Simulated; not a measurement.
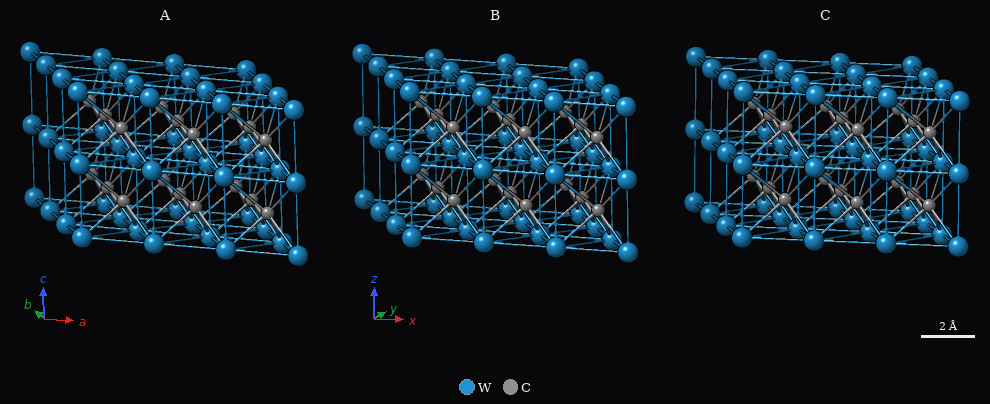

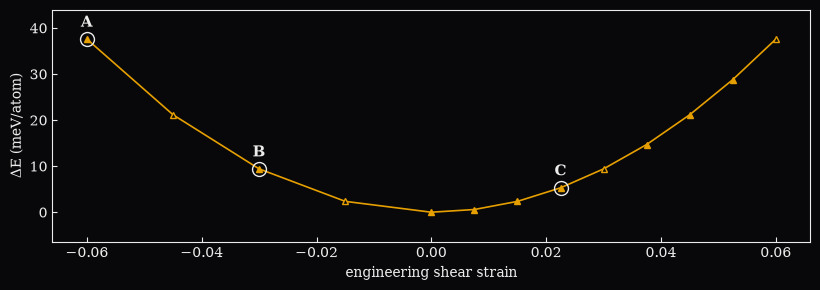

Energy scan for a crystal of WC (P-6m2), in which the cell is strained in shear in the xz plane, with the atoms kept at their fractional coordinates. x, y and z are the Cartesian axes of the input. The lettered frames are marked on the plot. Hollow markers are points alike by symmetry, not computed again. The picture is a ball-and-stick view of the cell of the calculation, repeated 3 × 3 × 2 with one cell outlined, seen slightly off an axis.

All numbers below come from DFT PBE, scalar-relativistic, plane waves, PAW. Set-up: plane-wave cutoff 420 eV; k-point mesh 18 × 18 × 16; occupations gaussian; smearing width 0.15 eV; no spin polarisation. Energies (free energies at the smearing named) are counted from the cell as listed in its source, which wasn't relaxed.

**What does the scan show?**

Of the computed points the lowest is at the strain 0.00, 0.0 meV/atom. The end points stand at 37.6 meV/atom (−0.06) and 37.6 meV/atom (0.06). The unrelaxed reference is under a pressure of 8.5 GPa. The distortion takes the space group from P-6m2 to C2. At the strain −0.06 the cell of the drawing goes a 2.901 → 2.902 Å, c 2.829 → 2.830 Å, α 90.0° → 88.3°, β 90.0° → 93.4°.

Run times: 9 of the runs behind this (PBE single point; inputs of 2 atoms) took 7.7 to 52 s of wall time each (median 35 s), on one thread of Arm Neoverse V1. Launch command: `dft run input.yaml --threads 1 --pin off --max-ram 2560MiB --backend cpu --events-out ev --progress --plain --runs-dir out`. The hosts were shared, and the program was a development build.
